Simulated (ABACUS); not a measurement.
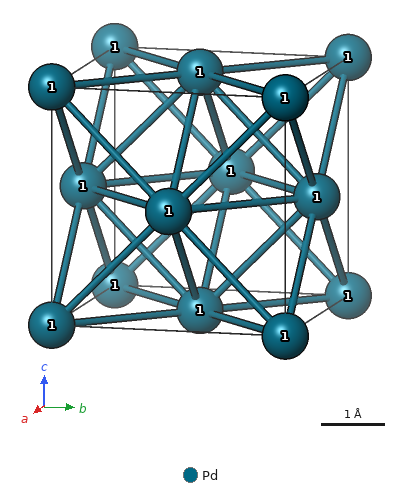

Fig. 1: The input geometry (ball-and-stick view of the cell 4 times as large as that of the calculation, set on its symmetry axes, seen slightly off an axis; atoms are numbered from 1 in the order of the input). Near neighbours in the crystal (not all of them lie inside the picture): Pd has 12 Pd at 2.75 Å.

# Band-structure run, with input and output: Pd

- system: Pd (1 atom in the cell)
- method: Kohn-Sham DFT of a periodic cell, MS2, SG15 ONCV 1.2 PBE, no spin polarisation (ABACUS 3.10.1)

The structure derives from an entry of the Crystallography Open Database. It belongs to a series of runs on one base structure; here: bands on the converged density.

**Output**
```
ABACUS v3.10.1

               Atomic-orbital Based Ab-initio Computation at UStc

 ------------------------------------------------------------------------------------

 READING GENERAL INFORMATION
                           global_out_dir = OUT.Pd/
                           global_in_card = INPUT
                               pseudo_dir = ./
                              orbital_dir =
                                    DSIZE = 4
                                    GSIZE = 1

 READING UNITCELL INFORMATION
                                    ntype = 1
                  lattice constant (Bohr) = 1.88973
              lattice constant (Angstrom) = 1

 READING ATOM TYPE 1
                               atom label = Pd
                      L=0, number of zeta = 1
                      L=1, number of zeta = 1
                      L=2, number of zeta = 1
             number of atom for this type = 1

                        TOTAL ATOM NUMBER = 1
DIRECT COORDINATES
    atom                   x                   y                   z     mag                  vx                  vy                  vz
taud_Pd1            0.0000000000        0.0000000000        0.0000000000  0.0000        0.0000000000        0.0000000000        0.0000000000

                          Volume (Bohr^3) = 99.5382
                             Volume (A^3) = 14.75

 Lattice vectors: (Cartesian coordinate: in unit of a_0)
                   +0             +1.9465             +1.9465
              +1.9465                  +0             +1.9465
              +1.9465             +1.9465                  +0
 Reciprocal vectors: (Cartesian coordinate: in unit of 2 pi/a_0)
            -0.256871           +0.256871           +0.256871
            +0.256871           -0.256871           +0.256871
            +0.256871           +0.256871           -0.256871
 The esolver type has been set to : ksdft_pw

                PAO radial cut off (Bohr) = 10

 Read in pseudopotential file is Pd_ONCV_PBE-1.2.upf
                     pseudopotential type = NC
          exchange-correlation functional = PBE
                 nonlocal core correction = 0
                        valence electrons = 18
                                     lmax = 2
                           number of zeta = 0
                     number of projectors = 6
                           L of projector = 0
                           L of projector = 0
                           L of projector = 1
                           L of projector = 1
                           L of projector = 2
                           L of projector = 2
 XC functional updated to : MGGA_X_MS2+GGA_C_REGTPSS
          exchange-correlation functional = MGGA_X_MS2+GGA_C_REGTPSS
     initial pseudo atomic orbital number = 0

 SETUP THE ELECTRONS NUMBER
            electron number of element Pd = 18
      total electron number of element Pd = 18
            AUTOSET number of electrons:  = 18
                           occupied bands = 9
                                   NBANDS = 19
                                   NLOCAL = 9

%%%%%%%%%%%%%%%%%%%%%%%%%%%%%%%%%%%%%%%%%%%%%%%%%%%%%%%%%%%%%%%%%%%%%%%%%%%%%%%%%%%%%%%%%%%%%%%%%%%%%%%%%%
 Warning: the number of valence electrons in pseudopotential > 10 for Pd: [Kr] 4d10
 Pseudopotentials with additional electrons can yield (more) accurate outcomes, but may be less efficient.
 If you're confident that your chosen pseudopotential is appropriate, you can safely ignore this warning.
%%%%%%%%%%%%%%%%%%%%%%%%%%%%%%%%%%%%%%%%%%%%%%%%%%%%%%%%%%%%%%%%%%%%%%%%%%%%%%%%%%%%%%%%%%%%%%%%%%%%%%%%%%

 SETUP THE PLANE WAVE BASIS
 energy cutoff for charge/potential (unit:Ry) = 380
            fft grid for charge/potential = [ 36, 36, 36 ]
                        fft grid division = [ 1, 1, 1 ]
        big fft grid for charge/potential = [ 36, 36, 36 ]
                                     nbxx = 46656
                                     nrxx = 46656

 SETUP PLANE WAVES FOR CHARGE/POTENTIAL
                    number of plane waves = 12387
                         number of sticks = 703

 PARALLEL PW FOR CHARGE/POTENTIAL
     PROC   COLUMNS(POT)             PW
        1            703          12387
 --------------- sum -------------------
        1            703          12387
                            number of |g| = 175
                                  max |g| = 34.3111
                                  min |g| = 0

----------- Double Check Mixing Parameters Begin ------------
mixing_type: broyden
mixing_beta: 0.7
mixing_gg0: 1
mixing_gg0_min: 0.1
mixing_ndim: 8
----------- Double Check Mixing Parameters End ------------

 SETUP K-POINTS
                                    nspin = 1
                                   nkstot = 102
K-POINTS DIRECT COORDINATES
 KPOINTS    DIRECT_X    DIRECT_Y    DIRECT_Z  WEIGHT
       1  0.00000000  0.00000000  0.00000000  1.0000
       2  0.05000000  0.00000000  0.05000000  1.0000
       3  0.10000000  0.00000000  0.10000000  1.0000
       4  0.15000000  0.00000000  0.15000000  1.0000
       5  0.20000000  0.00000000  0.20000000  1.0000
       6  0.25000000  0.00000000  0.25000000  1.0000
       7  0.30000000  0.00000000  0.30000000  1.0000
       8  0.35000000  0.00000000  0.35000000  1.0000
       9  0.40000000  0.00000000  0.40000000  1.0000
      10  0.45000000  0.00000000  0.45000000  1.0000
      11  0.50000000  0.00000000  0.50000000  1.0000
      12  0.50000000  0.02500000  0.52500000  1.0000
      13  0.50000000  0.05000000  0.55000000  1.0000
      14  0.50000000  0.07500000  0.57500000  1.0000
      15  0.50000000  0.10000000  0.60000000  1.0000
      16  0.50000000  0.12500000  0.62500000  1.0000
      17  0.50000000  0.15000000  0.65000000  1.0000
      18  0.50000000  0.17500000  0.67500000  1.0000
      19  0.50000000  0.20000000  0.70000000  1.0000
      20  0.50000000  0.22500000  0.72500000  1.0000
      21  0.50000000  0.25000000  0.75000000  1.0000
      22  0.48750000  0.26250000  0.75000000  1.0000
      23  0.47500000  0.27500000  0.75000000  1.0000
      24  0.46250000  0.28750000  0.75000000  1.0000
      25  0.45000000  0.30000000  0.75000000  1.0000
      26  0.43750000  0.31250000  0.75000000  1.0000
      27  0.42500000  0.32500000  0.75000000  1.0000
      28  0.41250000  0.33750000  0.75000000  1.0000
      29  0.40000000  0.35000000  0.75000000  1.0000
      30  0.38750000  0.36250000  0.75000000  1.0000
[... 72 further k points ...]

           k-point number in this process = 26
       minimum distributed K point number = 25

[... K-POINTS CARTESIAN COORDINATES: 26 rows ...]

[... K-POINTS DIRECT COORDINATES: 26 rows ...]

 SETUP PLANE WAVES FOR WAVE FUNCTIONS
     energy cutoff for wavefunc (unit:Ry) = 95
              fft grid for wave functions = [ 36, 36, 36 ]
                    number of plane waves = 2085
                         number of sticks = 211

 PARALLEL PW FOR WAVE FUNCTIONS
     PROC   COLUMNS(POT)             PW
        1            211           2085
 --------------- sum -------------------
        1            211           2085

 SETUP NONLOCAL PSEUDOPOTENTIALS IN PLANE WAVE BASIS
 Pd non-local projectors:
 projector 1 L=0
 projector 2 L=0
 projector 3 L=1
 projector 4 L=1
 projector 5 L=2
 projector 6 L=2
      TOTAL NUMBER OF NONLOCAL PROJECTORS = 18

 Init Non-Local PseudoPotential table :
 Init Non-Local-Pseudopotential done.

                                     npwx = 1588

 -------------------------------------------
 NONSELF-CONSISTENT
 -------------------------------------------
                                 init_chg = file
 try to read charge from file
 Read in the charge density: OUT.Pd//Pd-CHARGE-DENSITY.restart
 try to read kinetic energy density from file
 Read in the kinetic energy density: OUT.Pd//Pd-TAU-DENSITY.restart

 PW ALGORITHM --------------- ION=   1  ELEC=   1--------------------------------
 k(1/102) Iter steps (avg)=13 threshold=1e-07
 k(2/102) Iter steps (avg)=15 threshold=1e-07
 k(3/102) Iter steps (avg)=12 threshold=1e-07
 k(4/102) Iter steps (avg)=13 threshold=1e-07
 k(5/102) Iter steps (avg)=17 threshold=1e-07
 k(6/102) Iter steps (avg)=17 threshold=1e-07
 k(7/102) Iter steps (avg)=13 threshold=1e-07
 k(8/102) Iter steps (avg)=17 threshold=1e-07
 k(9/102) Iter steps (avg)=22 threshold=1e-07
 k(10/102) Iter steps (avg)=19 threshold=1e-07
 k(11/102) Iter steps (avg)=20 threshold=1e-07
 k(12/102) Iter steps (avg)=20 threshold=1e-07
 k(13/102) Iter steps (avg)=21 threshold=1e-07
 k(14/102) Iter steps (avg)=22 threshold=1e-07
 k(15/102) Iter steps (avg)=23 threshold=1e-07
 k(16/102) Iter steps (avg)=22 threshold=1e-07
 k(17/102) Iter steps (avg)=24 threshold=1e-07
 k(18/102) Iter steps (avg)=22 threshold=1e-07
 k(19/102) Iter steps (avg)=23 threshold=1e-07
 k(20/102) Iter steps (avg)=21 threshold=1e-07
 k(21/102) Iter steps (avg)=20 threshold=1e-07
 k(22/102) Iter steps (avg)=19 threshold=1e-07
 k(23/102) Iter steps (avg)=19 threshold=1e-07
 k(24/102) Iter steps (avg)=19 threshold=1e-07
 k(25/102) Iter steps (avg)=21 threshold=1e-07
 k(26/102) Iter steps (avg)=21 threshold=1e-07
[... levels at 26 k points of this process ...]

 Density error is 0.00000000000
                          Error Threshold = 1.00000000000e-07
----------------------------------------------------------
     Energy           Rydberg                 eV
----------------------------------------------------------
 E_KohnSham     -251.3815280470      -3420.2211533858
 E_KS(sigma->0) -251.3808339564      -3420.2117097994
 E_Harris       -251.3815280470      -3420.2211533858
 E_band         -8.1347371700        -110.6787772447
 E_one_elec     -74.5711078484       -1014.5919729111
 E_Hartree      47.8092235571        650.4778573322
 E_xc           -22.6942211458       -308.7707192546
 E_Ewald        -201.9240344288      -2747.3174313795
 E_entropy(-TS) -0.0013881811        -0.0188871728
 E_descf        0.0000000000         0.0000000000
 E_exx          0.0000000000         0.0000000000
 E_Fermi        1.6808028768         22.8684963391
----------------------------------------------------------

 charge density convergence is achieved
 final etot is -3420.2211534 eV
 EFERMI = 22.868496339 eV

 STATE ENERGY(eV) AND OCCUPATIONS    NSPIN == 1
 1/26 kpoint (Cartesian) = 0.0000 0.0000 0.0000 (1471 pws)
       1       -64.7924      0.0196078
       2       -29.4738      0.0196078
       3       -29.4738      0.0196078
       4       -29.4738      0.0196078
       5        14.8240      0.0196078
       6        19.5680      0.0196078
       7        19.5680      0.0196078
       8        19.5680      0.0196078
       9        20.7918      0.0196078
      10        20.7918      0.0196078
      11        39.7366        0.00000
      12        44.6454        0.00000
      13        44.6454        0.00000
      14        44.6454        0.00000
      15        50.0070        0.00000
      16        53.2861        0.00000
      17        53.2861        0.00000
      18        53.2861        0.00000
      19        58.8072        0.00000

 2/26 kpoint (Cartesian) = 0.0000 0.025687 0.0000 (1511 pws)
       1       -64.7906      0.0196078
       2       -29.4838      0.0196078
       3       -29.4776      0.0196078
       4       -29.4776      0.0196078
       5        14.9481      0.0196078
       6        19.4950      0.0196078
       7        19.6265      0.0196078
       8        19.6265      0.0196078
       9        20.7194      0.0196078
      10        20.8195      0.0196078
      11        39.8820        0.00000
      12        44.1666        0.00000
      13        44.5785        0.00000
      14        44.5785        0.00000
      15        50.8449        0.00000
      16        52.7003        0.00000
      17        52.7003        0.00000
      18        53.4025        0.00000
      19        57.3207        0.00000

 3/26 kpoint (Cartesian) = 0.0000 0.051374 0.0000 (1523 pws)
       1       -64.7855      0.0196078
       2       -29.5123      0.0196078
       3       -29.4886      0.0196078
       4       -29.4886      0.0196078
       5        15.3095      0.0196078
       6        19.2883      0.0196078
       7        19.8006      0.0196078
       8        19.8006      0.0196078
       9        20.5202      0.0196078
      10        20.9005      0.0196078
      11        40.2957        0.00000
      12        43.2546        0.00000
      13        44.2749        0.00000
      14        44.2749        0.00000
      15        51.7207        0.00000
      16        51.7207        0.00000
      17        52.7275        0.00000
      18        53.7589        0.00000
      19        54.6877        0.00000

 4/26 kpoint (Cartesian) = 0.0000 0.077061 0.0000 (1535 pws)
       1       -64.7774      0.0196078
       2       -29.5565      0.0196078
       3       -29.5057      0.0196078
       4       -29.5057      0.0196078
       5        15.8679      0.0196078
       6        18.9805      0.0196078
       7        20.0851      0.0196078
       8        20.0851      0.0196078
       9        20.2542      0.0196078
      10        21.0285      0.0196078
      11        40.9160        0.00000
      12        42.4018        0.00000
      13        43.5154        0.00000
      14        43.5154        0.00000
      15        51.2398        0.00000
      16        51.2398        0.00000
      17        51.5408        0.00000
      18        54.3763        0.00000
      19        55.4588        0.00000

 5/26 kpoint (Cartesian) = 0.0000 0.10275 0.0000 (1535 pws)
       1       -64.7673      0.0196078
       2       -29.6115      0.0196078
       3       -29.5272      0.0196078
       4       -29.5272      0.0196078
       5        16.5180      0.0196078
       6        18.6141      0.0196078
       7        20.0560      0.0196078
       8        20.4702      0.0196078
       9        20.4702      0.0196078
      10        21.1931      0.0196078
      11        41.6557        0.00000
      12        41.6818        0.00000
      13        42.2623        0.00000
      14        42.2623        0.00000
      15        48.7595        0.00000
      16        51.5461        0.00000
      17        51.5461        0.00000
      18        55.2847        0.00000
      19        58.1225        0.00000

 6/26 kpoint (Cartesian) = 0.0000 0.12844 0.0000 (1523 pws)
       1       -64.7561      0.0196078
       2       -29.6716      0.0196078
       3       -29.5509      0.0196078
       4       -29.5509      0.0196078
       5        17.0205      0.0196078
       6        18.2323      0.0196078
       7        20.1962      0.0196078
       8        20.9388      0.0196078
       9        20.9388      0.0196078
      10        21.3800      0.0196078
      11        40.7387        0.00000
      12        40.7387        0.00000
      13        40.9008        0.00000
      14        42.4202        0.00000
      15        46.3555        0.00000
      16        52.5250        0.00000
      17        52.5250        0.00000
      18        56.5137        0.00000
      19        58.2611        0.00000

[... levels at 20 further k points ...]

 --------------------------------------------
 !FINAL_ETOT_IS -3420.221153385794 eV
 --------------------------------------------

 Output bands in file: OUT.Pd/BANDS_1.dat
```

**Standard output**
```
ABACUS v3.10.1

               Atomic-orbital Based Ab-initio Computation at UStc

4,OpenMP thread number: 1,Total thread number: 4,Local thread limit: 96
 dft_functional readin is: MGGA_X_MS2+GGA_C_REGTPSS
 dft_functional in pseudopot file is: PBE
 Please make sure this is what you need

%%%%%%%%%%%%%%%%%%%%%%%%%%%%%%%%%%%%%%%%%%%%%%%%%%%%%%%%%%%%%%%%%%%%%%%%%%%%%%%%%%%%%%%%%%%%%%%%%%%%%%%%%
 Warning: the number of valence electrons in pseudopotential > 10 for Pd: [Kr] 4d10
 Pseudopotentials with additional electrons can yield (more) accurate outcomes, but may be less efficient.
 If you're confident that your chosen pseudopotential is appropriate, you can safely ignore this warning.
%%%%%%%%%%%%%%%%%%%%%%%%%%%%%%%%%%%%%%%%%%%%%%%%%%%%%%%%%%%%%%%%%%%%%%%%%%%%%%%%%%%%%%%%%%%%%%%%%%%%%%%%%

 UNIFORM GRID DIM        : 36 * 36 * 36
 UNIFORM GRID DIM(BIG)   : 36 * 36 * 36
func,idMGGA_X_MS2 223
func,idGGA_C_REGTPSS 83
 ---------------------------------------------------------
 ---------------------------------------------------------
 SPIN    KPOINTS         PROCESSORS  THREADS
 1       102             4           4
 ---------------------------------------------------------
 Use plane wave basis
 ---------------------------------------------------------
 ELEMENT NATOM       XC
 Pd      1
 ---------------------------------------------------------
 Initial plane wave basis and FFT box
 ---------------------------------------------------------
 -------------------------------------------
 NONSELF-CONSISTENT :
 -------------------------------------------
 START CHARGE      : file
 ITER       ETOT/eV          EDIFF/eV         DRHO         DKIN     TIME/s
 DA1     -3.42022115e+03   0.00000000e+00   0.0000e+00   0.0000e+00  53.27
```

The run was set up as follows.

**The input**
```
INPUT_PARAMETERS
suffix              Pd
calculation         nscf
basis_type          pw
pseudo_dir          ./
symmetry            -1
dft_functional      MGGA_X_MS2+GGA_C_REGTPSS
ecutwfc             95.0
pseudo_rcut         10
nspin               1
nbands              19
ks_solver           dav
smearing_method     fd
smearing_sigma      0.00367493
scf_thr             1e-08
scf_nmax            100
mixing_type         broyden
mixing_beta         0.7
mixing_tau          1
init_chg            file
pw_diag_thr         1e-07
out_band            1
kpar                4
```

**File STRU**
```
ATOMIC_SPECIES
Pd 106.4200 Pd_ONCV_PBE-1.2.upf

LATTICE_CONSTANT
1.8897261246

LATTICE_VECTORS
0.0000000000 1.9465000000 1.9465000000
1.9465000000 0.0000000000 1.9465000000
1.9465000000 1.9465000000 0.0000000000

ATOMIC_POSITIONS
Direct

Pd
0.0
1
0.0000000000 0.0000000000 0.0000000000 1 1 1
```

**File KPT**
```
K_POINTS
12
Line
0.00000000 0.00000000 0.00000000 10 // G
0.50000000 0.00000000 0.50000000 10 // X
0.50000000 0.25000000 0.75000000 10 // W
0.37500000 0.37500000 0.75000000 10 // K
0.00000000 0.00000000 0.00000000 10 // G
0.50000000 0.50000000 0.50000000 10 // L
0.62500000 0.25000000 0.62500000 10 // U
0.50000000 0.25000000 0.75000000 10 // W
0.50000000 0.50000000 0.50000000 10 // L
0.37500000 0.37500000 0.75000000 1 // K
0.62500000 0.25000000 0.62500000 10 // U
0.50000000 0.00000000 0.50000000 1 // X
```

Command:
```bash
OMP_NUM_THREADS=1 mpirun -np 4 abacus > log
```

**Results in brief**

```tsv
quantity	value
outcome	converged
space group (tolerance 0.01 Å)	Fm-3m (225)
electrons treated	18
Fermi energy of the self-consistent step	22.549 eV
hardware	4 threads of AMD EPYC 7571, 16 GiB of memory available, shared host
wall time	54 s (CPU time 3.6 min)
peak memory	0.36 GiB
```
